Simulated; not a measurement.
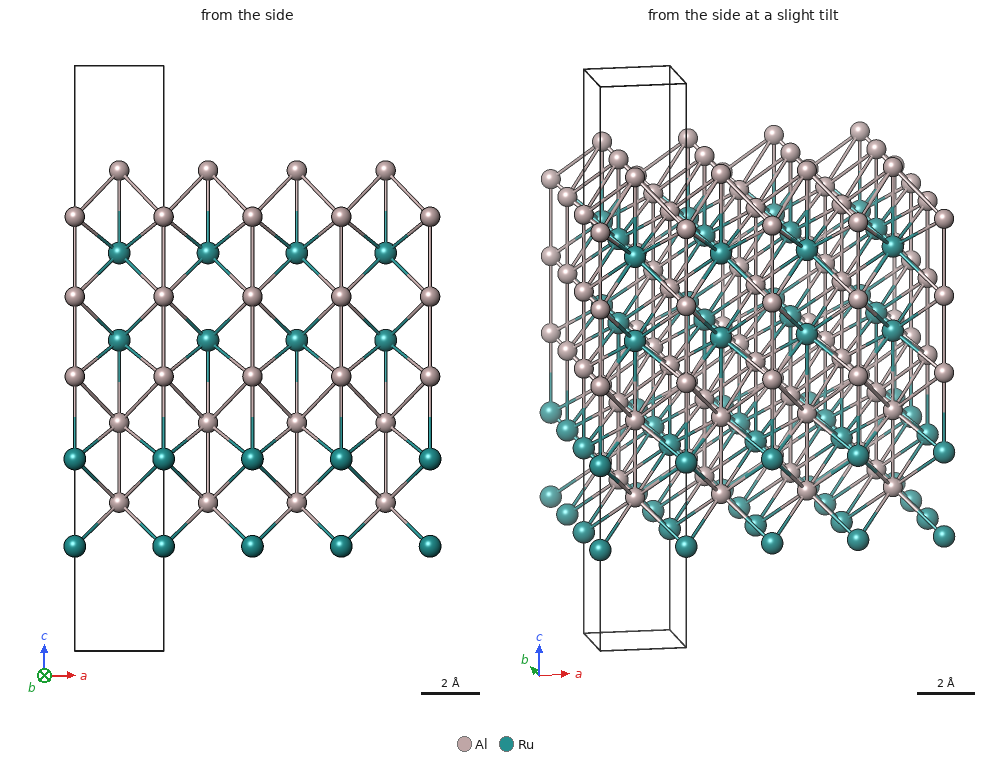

A ball-and-stick picture of a periodic slab, seen from the side and from the side at a slight tilt. The surface normal points up in side views; the box is the simulation cell. 4×3 cells are drawn in the plane, with atoms at the edges repeated.

The cell holds 6 Al, 4 Ru.

### Which species face the vacuum on either side?

The top face ends in Al, the bottom face in Ru. The faces differ, so the slab can carry a dipole.

### How thick is it?

About 13 Å from the lowest to the highest atom, with about 7 Å of vacuum to the next image.

### What is the stacking of atomic planes, top to bottom?

Ten planes: Al / Al / Ru / Al / Ru / Al / Al / Ru / Al / Ru.

Provenance: a structure listed in the Materials Project. The crystal was then opened or pressed together across a cut. An electronic-structure calculation with the program was run on it.

At this level of theory the run's own cell isn't at rest (forces up to 1.0 eV/Å), so its distances can differ from those at equilibrium, the more so the softer the solid.

Time and hardware: the r2SCAN single point behind this (10 atoms in its input) took 77 s of wall time on 2 threads of Arm Neoverse V2, with a peak memory of 1.3 GiB. The host was shared, so the time is rough. The program was a development build.
